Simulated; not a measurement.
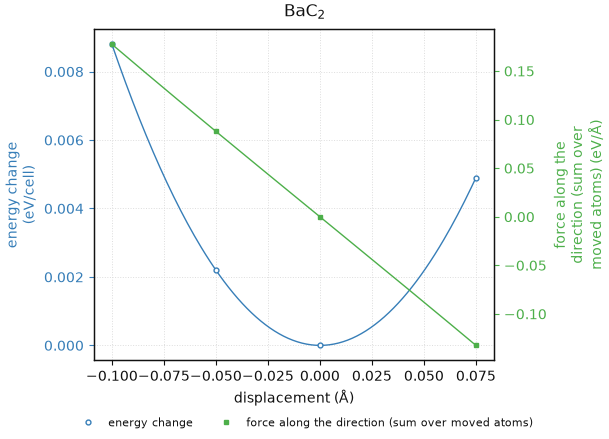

How it was computed, with an electronic-structure code: all atoms of one element of a crystal moved along a line, all else fixed, by plane-wave density functional theory with PAW datasets, free energies less that of the undisturbed cell; scalar-relativistic. Level: PBE, no spin polarisation.

wave cutoff 420 eV; k mesh 10×10×10; occupations Gaussian; smearing width 0.05 eV; k shift (0, 0, 0) (mesh steps); start as given; moved element Ba; direction (0.5774, 0.5774, 0.5774) (Cartesian unit vector).

Structure:
```yaml
crystal:
  lattice:
    - [-2.20352, 2.20352, 3.63449]
    - [2.20352, -2.20352, 3.63449]
    - [2.20352, 2.20352, -3.63449]
  atoms:
    - { symbol: Ba, position: [0.00000, 0.00000, 0.00000] }
    - { symbol: C, position: [0.58701, 0.58701, 0.00000] }
    - { symbol: C, position: [0.41299, 0.41299, 0.00000] }
```

Energy change and force along the direction (sum over moved atoms) against displacement for BaC₂, space group I4/mmm (No. 139).

The energy rises on both sides of the starting structure, which is therefore the lowest of these points. The energy change is 0.0088 eV/cell at displacement −0.100 Å and 0.0049 eV/cell at 0.075 Å; the lowest computed point is at displacement 0.000 Å (0.0000 eV/cell). The force along the direction (sum over moved atoms) falls from 0.1776 eV/Å at displacement −0.100 Å to −0.1324 eV/Å at 0.075 Å, and changes sign near 0.000 Å.

Keep in mind: reference crystal is not relaxed.

Run times: 4 of the runs behind this (PBE single point; inputs of 3 atoms) needed 5.9 to 32 s of wall time each, on one thread (processor not recorded). The program was a development build.
